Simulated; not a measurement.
## Electronic structure of ZrO$_{2}$ in real space

Input file:

```
crystal:
  lattice:
    - [0.0, 2.5447179886, 2.5447179886]
    - [2.5447179886, 0.0, 2.5447179886]
    - [2.5447179886, 2.5447179886, 0.0]
  atoms:
    - { symbol: Zr, position: [-0.029472814, 0.029472814, -0.029472814] }
    - { symbol: O, position: [0.25, 0.25, 0.25] }
    - { symbol: O, position: [0.75, 0.75, 0.75] }
basis:
  ecutwfc: 500
kpoints:
  mp_grid: { grid: [8, 8, 8] }
hamiltonian:
  xc: r2scan
scf:
  occupations: { method: gaussian, width: 0.05 }
output:
  forces: true
  stress: true
  eigenvalues: true
  write_density: true
  write_potential: true
  elf: true
  volumetric_format: npy
```

Run with:

```sh
dft run input.yaml --threads 2 --pin off --max-ram 5120MiB --backend cpu --events-out ev --progress --plain --runs-dir out
```

Below, planes, directions and counts refer to the conventional cell (a = 3.60 Å, b = 3.60 Å, c = 5.09 Å, α = 90.00°, β = 90.00°, γ = 90.00°).

Space group I4mm; changed on purpose from its base cell (atom 1 (Zr) moved by (-0.150, +0.000) A along y and z); not relaxed (largest force 0.9 eV/Å); computed pressure about 2 GPa in this cell.

The calculation used an electronic-structure code, DFT r2SCAN, scalar-relativistic, plane waves, PAW.

The density is the valence pseudo-density of a PAW calculation; it isn't the true density close to the nuclei.

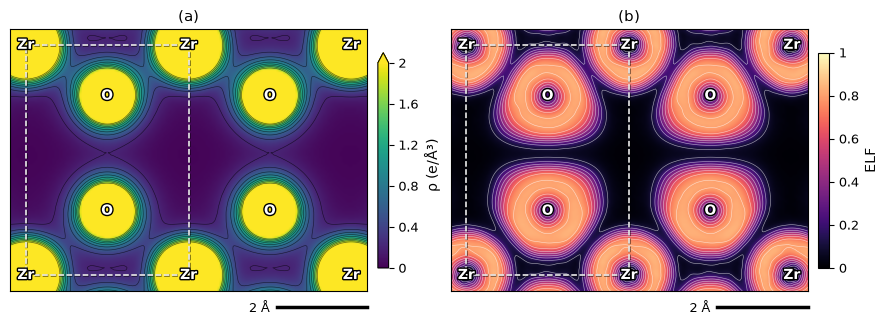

Figure 1. (a) valence pseudo-density; (b) electron localisation function on the (010) plane of the conventional cell.

Q: Interpret the plot.

A:
- The plane passes through Zr and O nuclei.
- Zr–O (2.12 Å): the density is about 0.65 e/Å³ at the midpoint; the ELF peaks at about 0.85 in the valence shell of O, 0.6 Å from its nucleus, and drops to about 0.20 between the two atoms (no localised pair shows between them).
- Zr–O (2.29 Å): ρ is about 0.42 e/Å³ halfway; the ELF peaks at about 0.85 in the valence shell of O, 0.6 Å from its nucleus, and drops to about 0.15 between the two atoms; no shared electron pair shows on this line.
- Between the atoms the lowest density in this plane is 0.02 e/Å³.
- The features right at Zr lie inside the PAW spheres, where the map follows smoothed inner orbitals and isn't to be read closely.

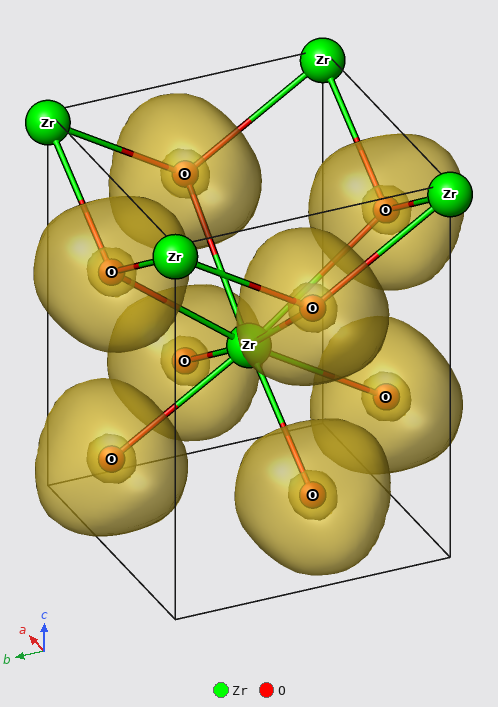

Figure 2. Isosurface of the electron localisation function at 0.6 (yellow), seen at an oblique angle. Core shells and regions of very low density are left out. Sticks mark near contacts.

Q: Describe the localisation domains.

A: The surface consists of four regions wrapped around O (the valence shell of each), counted in one cell of 6 atoms. Any copies at cell faces, edges or corners count once.

Q: Metal or insulator at this level of theory?

A: It is gapped, with a Kohn–Sham gap of 3.8 eV at the computed k-points (the band edges may lie off the mesh, which would make the gap smaller).

The r2SCAN single point behind this (3 atoms in its input) took 9.1 s of wall time on 2 threads of Intel Xeon at 2.5 GHz (Skylake/Cascade Lake), with a peak memory of 0.46 GiB. The host was shared, so the time is rough. The program was a development build.
